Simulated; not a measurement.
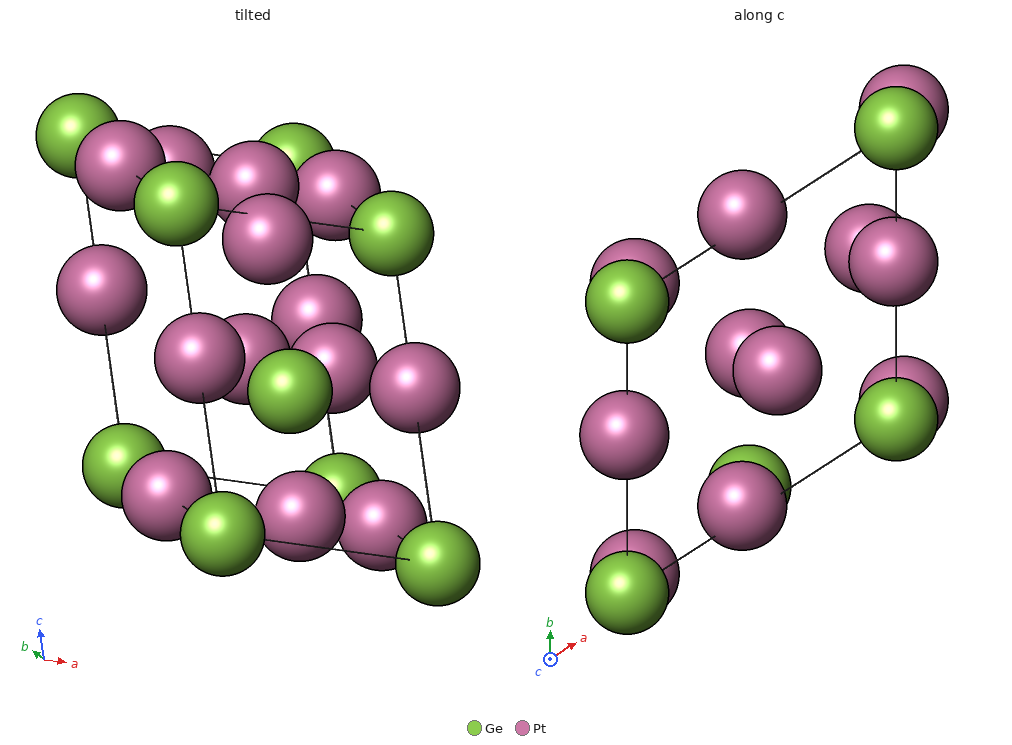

Spheres-only representation of a periodic structure, projected slightly off an axis and along the c axis. One unit cell is framed, with atoms on its boundary repeated.

GePt$_{3}$, a = 5.37 Å, b = 5.50 Å, c = 5.67 Å, α = 62.67°, β = 89.98°, γ = 61.22°.

Method used: unnamed code, DFT PBE, scalar-relativistic, plane waves, PAW. It ran with wavefunction cutoff 420 eV, k-points about 0.20 Å⁻¹ apart, Gaussian smearing of 0.15 eV, no spin polarisation.

**Does it come out as a metal, or with a gap?**

No gap: in this calculation bands cross the Fermi level.

**What pressure does the calculation give for this cell?**

The computed pressure is 2.8 GPa (compressed: it would expand). The stress isn't hydrostatic: its largest component is 5.4 GPa in size.

The model was built from a structure listed in the Materials Project. The cell was then strained or its atoms displaced on purpose. It was run through an electronic-structure code as a DFT input.

At this level of theory the cell isn't at rest (forces up to 0.8 eV/Å), so its distances can differ from those at equilibrium, the more so the softer the solid.

Cost: the PBE single point behind this (8 atoms in its input) took 1.7 min of wall time on 2 threads of Intel Xeon Platinum 8488C (Sapphire Rapids), with a peak memory of 1.8 GiB. The host was shared, so the time is rough. The program was a development build.
